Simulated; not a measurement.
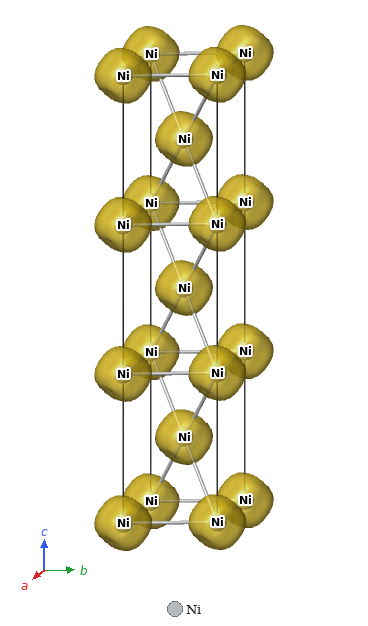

Figure 1: Ni. Isosurface of the spin density at +0.1 e/Å³ (yellow), seen slightly off an axis. Sticks mark near contacts.

Space group Im-3m; a cell that goes back to a database of computed crystals (as listed there, or changed since), not necessarily the ambient phase; spin-polarised.

These are results of DFT r2SCAN, scalar-relativistic, plane waves, PAW, not measurements.

In a PAW calculation such maps are meaningful between the atoms, not at the nuclei.

Q: Describe the spin distribution.

A: The largest spin moments sit on Ni: +0.7 μB (×6) in one cell of 6 atoms: parallel main moments (a ferromagnetic arrangement) in this solution. The cell of the calculation (6 atoms) carries 3.8 μB of net spin moment.

Timing: the r2SCAN single point behind this (6 atoms in its input) took 5.5 min (wall time) on 2 threads of Intel Xeon 6975P-C (Granite Rapids), with a peak memory of 3.7 GiB. The host was shared, and the program was a development build.
